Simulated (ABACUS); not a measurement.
## A series of single points on MgO

System: MgO (Fm-3m, 2 atoms in the cell).
Method: Kohn-Sham DFT of a periodic cell, PBEsol, PseudoDojo NC SR 0.4.1 PBEsol standard, no spin polarisation (ABACUS 3.10.1).

The 7 runs differ only in the geometry, by an even scaling of the cell at fixed fractional positions. The structure derives from a Materials Project entry.

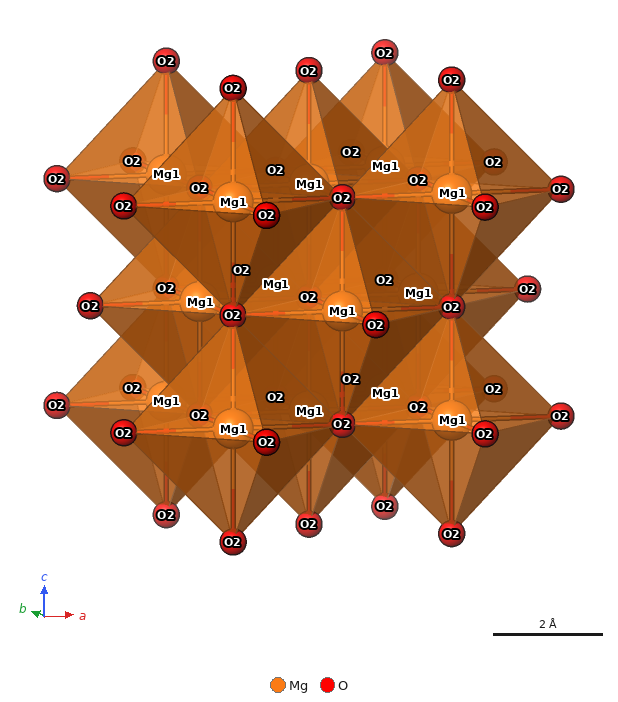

Figure 1. The structure of run 4 (polyhedral view of the cell 4 times as large as that of the calculation, set on its symmetry axes, seen slightly off an axis; polyhedra are completed across the faces of the cell; atoms are numbered from 1 in the order of the input). An atom can appear more than once, as a periodic image.

**Input file of run 4**
```
INPUT_PARAMETERS
suffix              MgO
calculation         scf
basis_type          pw
pseudo_dir          ./
symmetry            1
dft_functional      pbesol
ecutwfc             84
pseudo_rcut         7
nspin               1
nbands              12
ks_solver           dav
smearing_method     fd
smearing_sigma      0.00367493
scf_thr             1e-08
scf_nmax            100
mixing_type         broyden
mixing_beta         0.7
cal_force           1
cal_stress          1
kpar                4
```

**File STRU of run 4**
```
ATOMIC_SPECIES
Mg 24.3050 Mg.upf
O 15.9990 O.upf

LATTICE_CONSTANT
1.8897261246

LATTICE_VECTORS
0.0000000000 2.0970013927 2.0970013927
2.0970013927 0.0000000000 2.0970013927
2.0970013927 2.0970013927 0.0000000000

ATOMIC_POSITIONS
Direct

Mg
0.0
1
0.0000000000 0.0000000000 0.0000000000 1 1 1

O
0.0
1
0.5000000000 0.5000000000 0.5000000000 1 1 1
```

**File KPT of run 4**
```
K_POINTS
0
Gamma
11 11 11 0 0 0
```

Command:
```bash
OMP_NUM_THREADS=1 mpirun -np 4 abacus > log
```

Run 2 differs from it as follows:
```diff
-0.0000000000 2.0970013927 2.0970013927
-2.0970013927 0.0000000000 2.0970013927
-2.0970013927 2.0970013927 0.0000000000
+0.0000000000 2.0686600618 2.0686600618
+2.0686600618 0.0000000000 2.0686600618
+2.0686600618 2.0686600618 0.0000000000
```

**Results, with one run withheld**

```tsv
run	volume per atom (Å³)	free energy per atom, from the lowest run given (meV)	pressure (GPa)	gap on the mesh (eV)
1	8.668	27.93	13.94	5.43
2	8.853	?	?	?
3	9.037	5.43	5.75	4.99
4	9.221	0.79	2.24	4.79
5	9.406	0.00	−0.94	4.60
6	9.590	2.69	−3.81	4.41
7	9.775	8.52	−6.41	4.24
```

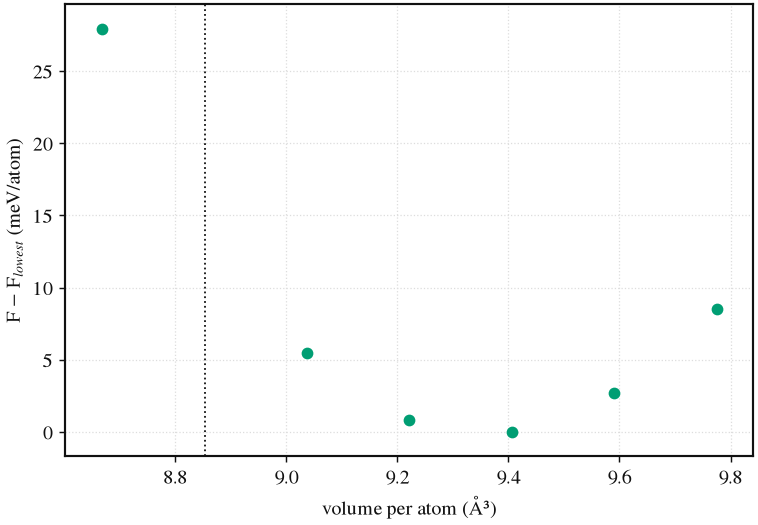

Figure 2. Free energy per atom of the runs given; the dotted line marks run 2.

Estimate the energy of run 2 from the others.

A cubic polynomial in V^(−2/3) (the Birch–Murnaghan form), fitted to the 6 runs given, misses them by at most 0.01 meV per atom. With x = V^(−2/3) − 0.22660 Å⁻², it reads F = 0.22077 + 543.73 x + 2.0393e+05 x² + 62654 x³ (meV per atom). At run 2 it gives 14.29 meV per atom, and the run itself gives 14.32. The slope of the fit gives a pressure −dF/dV of 9.69 GPa there, and the run prints 9.64 GPa. The two needn't agree exactly: the fit is approximate, and the printed stress carries an error of its own. The fit has its minimum at 9.353 Å³ per atom, where V d²F/dV² gives 157 GPa: the bulk modulus at this level, since symmetry fixes the shape and the positions. The gap on the mesh goes, without turning, from 5.43 eV in run 1 to 4.24 eV in run 7; run 2 has 5.20 eV. These are gaps of this functional on this mesh, which can miss the band edges; they aren't the measured gap.

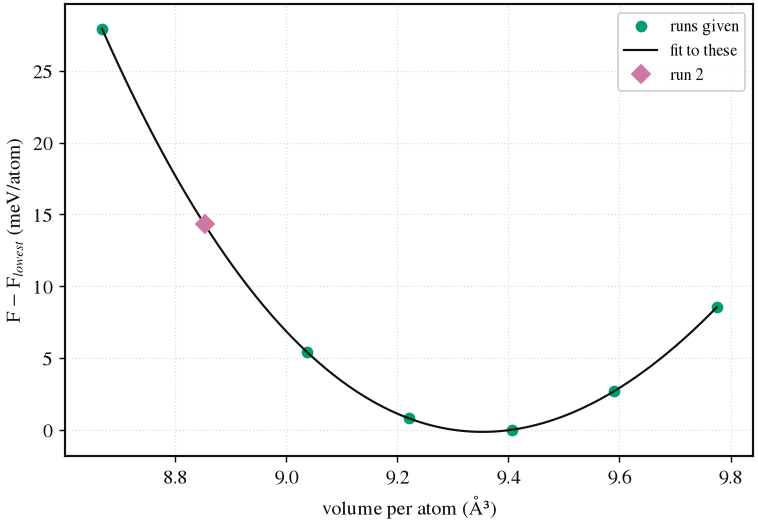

Figure 3. The fit and the withheld run.

**Some lines of the output (run 2)**
```
[...]
                          Volume (Bohr^3) = 119.48
                             Volume (A^3) = 17.705
 E_Fermi        0.7977440035         10.8538639924
 E_Fermi        0.8457353727         11.5068200688
 E_Fermi        0.8170666837         11.1167625438
 E_Fermi        0.8189174991         11.1419441791
 E_Fermi        0.8189632807         11.1425670708
 E_Fermi        0.8189575601         11.1424892373
 E_KS(sigma->0) -151.8222076108      -2065.6471064457
 E_Fermi        0.8189810686         11.1428090869
 final etot is -2065.6471064 eV
 EFERMI = 11.142809087 eV
 TOTAL-PRESSURE: 96.351612 KBAR
 !FINAL_ETOT_IS -2065.6471064457400644 eV
```

Time and hardware: 7 timed runs behind this (PBEsol equation of state; inputs of 2 atoms) took 3.3 to 3.5 s of wall time each (median 3.4 s), on 4 MPI ranks of Intel Xeon 6975P-C (Granite Rapids). The hosts were shared, so the times are rough.
